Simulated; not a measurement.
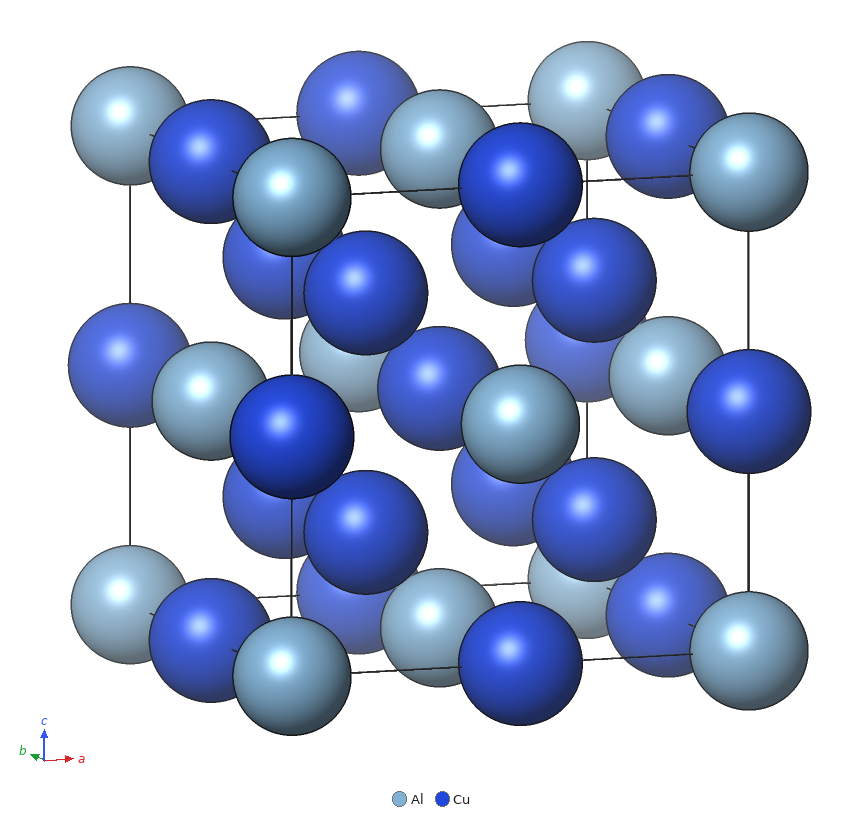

Crystal structure, spheres-only style, seen slightly off an axis. The lines enclose the conventional unit cell; boundary atoms appear with their images.

The cell is given by a = 5.781 Å, b = 5.781 Å, c = 5.781 Å, α = 90.00°, β = 90.00°, γ = 90.00°.

The composition is AlCu$_{3}$.

### What kind of lattice is this?

Face-centred cubic.

### What space-group symmetry does the structure have?

Fm-3m (No. 225), with Al on 4a, Cu on 4b and Cu on 8c.

### What is the name of this structure type?

D0₃ (BiF₃ or Fe₃Al type).

The initial geometry was a structure listed in the Materials Project. Earlier steps of the study, as a rule a relaxation of our own, may have changed the cell and positions, so they can lie some per cent off the listed ones. It was run through an electronic-structure code as a DFT input.

The r2SCAN single point behind this (4 atoms in its input) took 5.2 s on 2 threads of Arm Neoverse V2, with a peak memory of 0.48 GiB. The host was shared, and the program was a development build.
